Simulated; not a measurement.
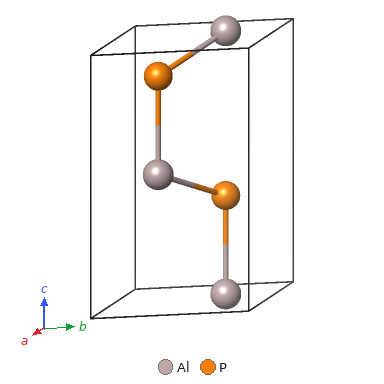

System: AlP, space group P6_3mc (No. 186). The picture shows the conventional cell.

Input file:
```
crystal:
  lattice:
    - [3.7290655849, 0.0, 0.0]
    - [-1.8645327925, 3.2294655289, 0.0]
    - [0.0, 0.0, 6.1336259427]
  atoms:
    - { symbol: Al, position: [0.3333333333, 0.6666666667, 0.0004075893] }
    - { symbol: Al, position: [0.6666666667, 0.3333333333, 0.5004075893] }
    - { symbol: P, position: [0.3333333333, 0.6666666667, 0.3745924107] }
    - { symbol: P, position: [0.6666666667, 0.3333333333, 0.8745924107] }
basis:
  ecutwfc: 420
kpoints:
  mp_grid: { grid: [12, 12, 6] }
hamiltonian:
  xc: pbesol
scf:
  occupations: { method: fixed }
output:
  eigenvalues: true
phonons:
  method: dfpt
  dielectric: true
  rigid_motions: translations
  eigenvectors: true
```

Command:
```bash
dft run input.yaml --threads 1 --pin off --max-ram 3072MiB --backend cpu --events-out ev --progress --plain --runs-dir out
```

Calculation: infrared-active and silent optical phonons at the zone centre of an insulator with atoms at rest in the given cell, intensity summed over the level, zero macroscopic field, imaginary frequencies are negative; PAW. Level: PBEsol, no spin polarisation.

wave cutoff 420 eV; k mesh 12×12×6; occupations fixed; pressure 11 GPa.

Describe the result: the infrared spectrum of the zone-centre phonons.

The strongest infrared line is at 488.8 cm⁻¹, followed by 484.6 (59 % of it).

```json
{"frequency (cm⁻¹)": "71.6", "degeneracy": "2", "infrared ((D/Å)²/amu)": "0"}
{"frequency (cm⁻¹)": "344.9", "degeneracy": "1", "infrared ((D/Å)²/amu)": "0"}
{"frequency (cm⁻¹)": "459.0", "degeneracy": "1", "infrared ((D/Å)²/amu)": "0"}
{"frequency (cm⁻¹)": "483.0", "degeneracy": "2", "infrared ((D/Å)²/amu)": "0"}
{"frequency (cm⁻¹)": "484.6", "degeneracy": "1", "infrared ((D/Å)²/amu)": "16.9"}
{"frequency (cm⁻¹)": "488.8", "degeneracy": "2", "infrared ((D/Å)²/amu)": "28.7"}
```

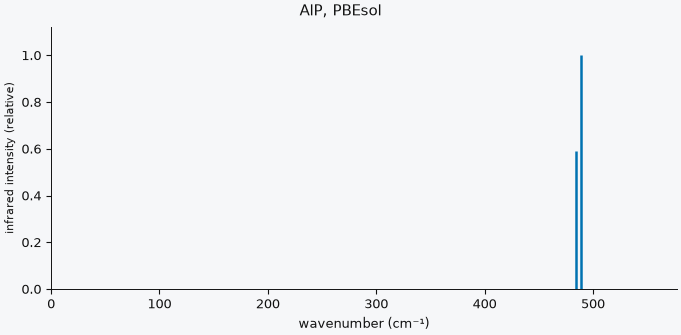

The spectrum is scaled to its strongest line. These are zero-field (TO) frequencies; inactive modes don't show.

Run time: the PBEsol phonon run behind this took 2.6 min of wall time on one thread of AMD EPYC 7R43 (Zen 3), with a peak memory of 1.2 GiB. The host was shared with other jobs. The program was a development build.
